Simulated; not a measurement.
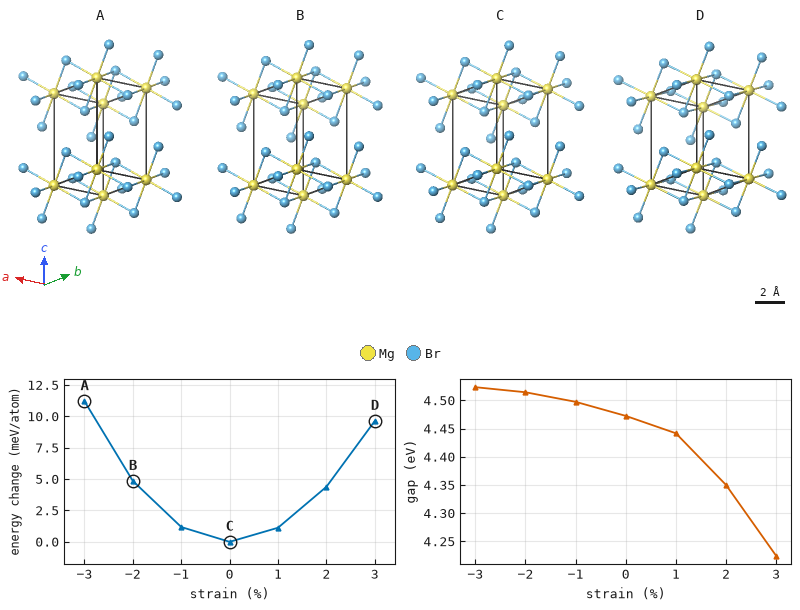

Members of a series of calculations on solid MgBr2 (set up in P-3m1), marked on the first curve. A ball-and-stick model of the cell of the calculation, seen from a free direction.

Method: DFT PBE, scalar-relativistic, plane waves, PAW. Set-up: plane-wave cutoff 420 eV; k-point mesh 9 × 9 × 4; occupations gaussian; smearing width 0.02 eV; no spin polarisation.

**Describe the series.**

Biaxial strain in the a–b plane, c and atoms relaxed. A (strain −3.0 %): energy change 11.2 meV/atom, volume 30.32 Å³ per atom, gap 4.52 eV. B (strain −2.0 %): energy change 4.9 meV/atom, volume 30.77 Å³ per atom, gap 4.51 eV. C (strain 0.0 %): energy change 0.0 meV/atom, volume 31.66 Å³ per atom, gap 4.47 eV. D (strain 3.0 %): energy change 9.6 meV/atom, volume 32.92 Å³ per atom, gap 4.22 eV. The rest compares A with D. Cell: a = b 3.767 → 4.000 Å (+6.2 %), c 7.403 → 7.128 Å (−3.7 %). Volume +8.6 %. Among the bonded contacts that change: Br–Mg 2.670 → 2.735 Å.

Wall times with 3 atoms in the input, where recorded: PBE single point, 2.7 s; PBE cell relaxation (6 runs), 9.1 to 15 s each. They ran on one thread (processor not recorded). The times give a sense of scale, and aren't a controlled comparison. The program was a development build.
